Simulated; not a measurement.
LiMg: several calculations on one system

### Relaxation

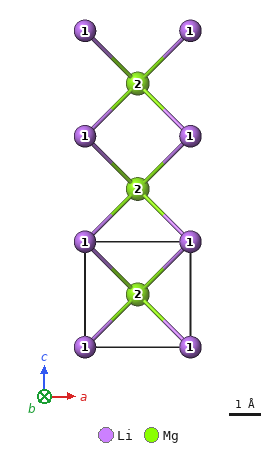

Starting structure of solid LiMg (set up in Pm-3m). The picture is a ball-and-stick view of the cell of the calculation, repeated 1 × 1 × 3 with one cell outlined, seen along the b axis.

Computed with an electronic-structure code, DFT PBE, scalar-relativistic, plane waves, PAW.

The input:
```yaml
crystal:
  lattice:
    - [3.415326, 0.0, 0.0]
    - [0.0, 3.415326, 0.0]
    - [0.0, 0.0, 3.415326]
  atoms:
    - { symbol: Li, position: [0.0, 0.0, 0.0] }
    - { symbol: Mg, position: [0.5, 0.5, 0.5] }
basis:
  ecutwfc: 420
kpoints:
  mp_grid: { grid: [12, 12, 12] }
hamiltonian:
  xc: pbe
scf:
  occupations: { method: gaussian, width: 0.1 }
output:
  forces: true
  stress: true
  eigenvalues: true
relax:
  adjacent_minimum: "off"
  f_tol: 0.005
  max_steps: 80
  cell: { stress_tol: 0.05 }
```

Run as
```bash
dft run input.yaml --threads 1 --pin off --max-ram 1331MiB --backend cpu --events-out ev --progress --plain --runs-dir out
```

### Where does the relaxation end?

No atom moves by more than 0.005 Å relative to the cell. The drawn cell changes as follows: a = b = c 3.415 → 3.431 Å (+0.5 %); the volume changes by +1.4 %. Near-neighbour distances that change, for instance: Li1–Mg2 2.958 → 2.972 Å. The space group stays Pm-3m (No. 221). After 1 accepted move (2 points after the start) the energy has fallen by 0.3 meV per atom. All forces vanish by symmetry, so only the cell relaxes. Pressure: 0.38 GPa at the start and 0.01 GPa at the end. The SCF was repeated once at an unchanged geometry on a basis and grid sized afresh for the cell, which shifted the energy by less than 0.05 meV per atom at most.

Step by step:

| step | E − E(0), meV/atom | pressure, GPa | volume, Å³/atom | note |
| --- | --- | --- | --- | --- |
| 0 | 0.00 | 0.38 | 19.919 |  |
| 1 | -0.34 | 0.01 | 20.199 |  |
| 2 | -0.34 | 0.01 | 20.199 | same geometry, new basis |

### Relaxation

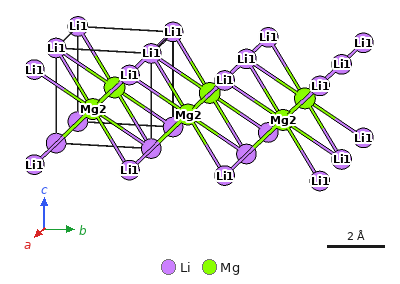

A crystal of LiMg (set up in P4/mmm), before the relaxation. Style: ball-and-stick. Shown: the cell of the calculation, repeated 2 × 3 × 1 with one cell outlined, slightly off an axis.

Case: uniaxial strain along a of -4.0 %; b, c and atoms relaxed.

Method: DFT PBE, scalar-relativistic, plane waves, PAW.

The input:
```yaml
crystal:
  lattice:
    - [3.2940302561, 0.0, 0.0]
    - [0.0, 3.4655943319, 0.0]
    - [0.0, 0.0, 3.4655943319]
  atoms:
    - { symbol: Li, position: [0.0, 0.0, 0.0] }
    - { symbol: Mg, position: [0.5, 0.5, 0.5] }
basis:
  ecutwfc: 420
kpoints:
  mp_grid: { grid: [12, 12, 12] }
hamiltonian:
  xc: pbe
scf:
  occupations: { method: gaussian, width: 0.1 }
output:
  forces: true
  stress: true
  eigenvalues: true
relax:
  adjacent_minimum: "off"
  f_tol: 0.008
  max_steps: 40
  cell: { stress_tol: 0.015, fix: [a, angles] }
```

Command:
```bash
dft run input.yaml --threads 1 --pin off --max-ram 1331MiB --backend cpu --events-out ev --progress --plain --runs-dir out
```

Question: Where does the relaxation end?

Answer: After 2 accepted moves (3 points after the start) the energy has fallen by 0.4 meV per atom. All forces vanish by symmetry, so only the cell relaxes. The pressure goes from 0.60 to 0.18 GPa. At 1 point the geometry stayed and the basis and grid were re-selected for the new cell (energy shift of less than 0.05 meV per atom at most each time). The atoms keep their places relative to the cell (all moves are under 0.005 Å). Cell: a unchanged at 3.294 Å, b = c 3.466 → 3.493 Å (+0.8 %). Volume +1.6 %. Some distances before and after: Li1–Mg2 2.953 → 2.969 Å. The space group stays P4/mmm (No. 123). The run took roughly 12 core-seconds on a shared host.

Step by step:

```
step  E − E(0), meV/atom  pressure, GPa  volume, Å³/atom                      note
   0                0.00           0.60           19.781                          
   1               -0.38           0.30           20.008                          
   2               -0.41           0.18           20.101                          
   3               -0.42           0.18           20.101  same geometry, new basis
```

### A change

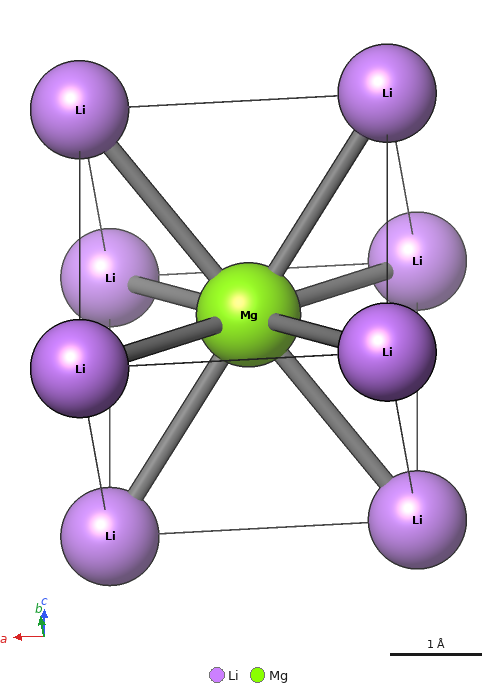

This is a crystal of LiMg (set up in Pm-3m). A ball-and-stick model of the cell of the calculation, seen from a free direction.

These are results of DFT PBE, scalar-relativistic, plane waves, PAW, not measurements. Set-up: plane-wave cutoff 420 eV; k-point mesh 12 × 12 × 12; occupations gaussian; smearing width 0.1 eV; no spin polarisation.

Now this is done to it. Uniaxial strain along a, −6.0 %, is applied. The b and c axes and the atoms are relaxed.

Input
```yaml
crystal:
  lattice:
    - [3.2254046257, 0.0, 0.0]
    - [0.0, 3.4827507395, 0.0]
    - [0.0, 0.0, 3.4827507395]
  atoms:
    - { symbol: Li, position: [0.0, 0.0, 0.0] }
    - { symbol: Mg, position: [0.5, 0.5, 0.5] }
basis:
  ecutwfc: 420
kpoints:
  mp_grid: { grid: [12, 12, 12] }
hamiltonian:
  xc: pbe
scf:
  occupations: { method: gaussian, width: 0.1 }
output:
  forces: true
  stress: true
  eigenvalues: true
relax:
  adjacent_minimum: "off"
  f_tol: 0.008
  max_steps: 40
  cell: { stress_tol: 0.015, fix: [a, angles] }
```

Command:
```bash
dft run input.yaml --threads 1 --pin off --max-ram 1331MiB --backend cpu --events-out ev --progress --plain --runs-dir out
```

Q: What is the effect?

A: The energy rises by 4.1 meV per atom. Pressure: 0.0 GPa before, 0.4 GPa after. The principal stresses (compression positive) are 1.3 GPa along a and none across it. The drawn cell changes as follows: a 3.431 → 3.225 Å (−6.0 %), b = c 3.431 → 3.518 Å (+2.5 %); the volume changes by −1.2 %. No atom moves by more than 0.005 Å relative to the cell. Among the bonded contacts that change: Mg–Mg 3.431 → 3.225 to 3.518 Å, Li–Mg 2.972 → 2.964 Å. The space group (tolerance 0.01 Å) goes from Pm-3m (No. 221) to P4/mmm (No. 123).

The changed structure in the same view:

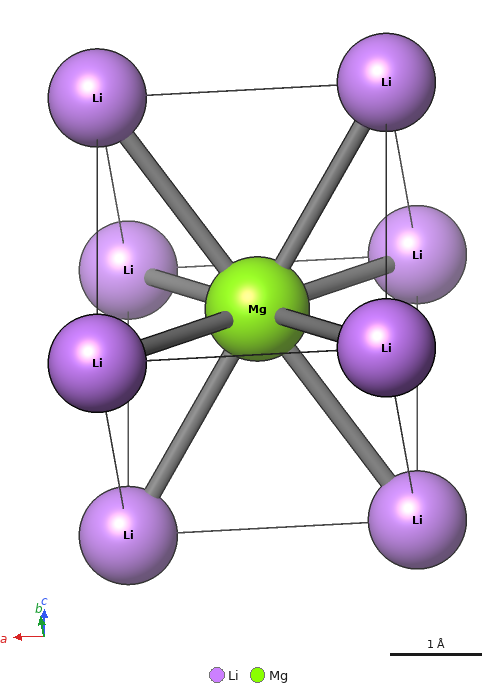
